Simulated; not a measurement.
System: Cu₃N, space group Pm-3m (No. 221).

Input of the run:
```
crystal:
  lattice:
    - [3.807, 0.0, 0.0]
    - [0.0, 3.807, 0.0]
    - [0.0, 0.0, 3.807]
  atoms:
    - { symbol: Cu, position: [0.0, 0.0, 0.5] }
    - { symbol: Cu, position: [0.0, 0.5, 0.0] }
    - { symbol: Cu, position: [0.5, 0.0, 0.0] }
    - { symbol: "N", position: [0.0, 0.0, 0.0] }
hamiltonian:
  xc: pbe
  pseudopotentials: { kind: paw }
kpoints:
  mp_grid: { grid: [5, 5, 5] }
scf:
  occupations: { method: fixed }
output:
  forces: true
  stress: true
elastic:
  mode: relaxed_ion
  stencil: two_point
```

Command:
```bash
dft run input.yaml --threads 2 --pin off --max-ram 5632MiB --backend cpu --events-out ev --progress --plain --runs-dir out
```

Calculation: plane-wave DFT, no spin polarisation; elastic constants in Voigt order on the axes of the given cell. Level: PBE.

- k mesh: 5×5×5
- occupations: fixed
- potentials: built-in PAW
- wave cutoff: 420 eV
- density cutoff: 1680 eV
- program settings: xc grid level 2, xc grid task forces

Predict the Young's modulus as a surface whose radius and colour give its value in each direction.

Over all directions E runs from 59 to 234 GPa, a ratio of 4.0, a strong anisotropy. E is 234 GPa along x, y and z alike, and 59 GPa along the body diagonal x + y + z. The Hill averages are K = 124 GPa and G = 41 GPa; K/G = 3.04.

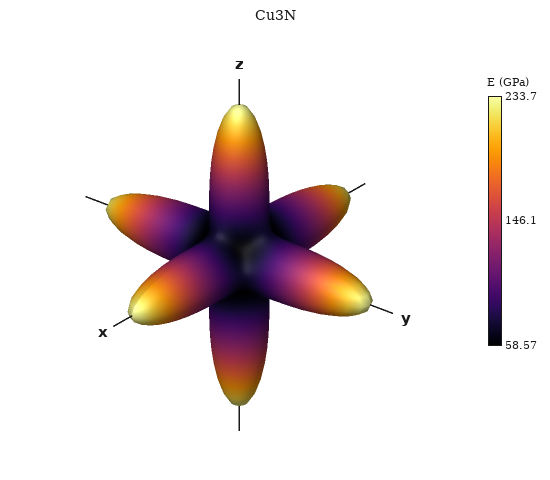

Time and hardware: the PBE elastic-constant run behind this (4 atoms in its input) needed 17 s (wall time) on 2 threads of Intel Xeon at 2.5 GHz (Skylake/Cascade Lake), with a peak memory of 0.39 GiB. The host was shared, so the time is rough. The program was a development build.
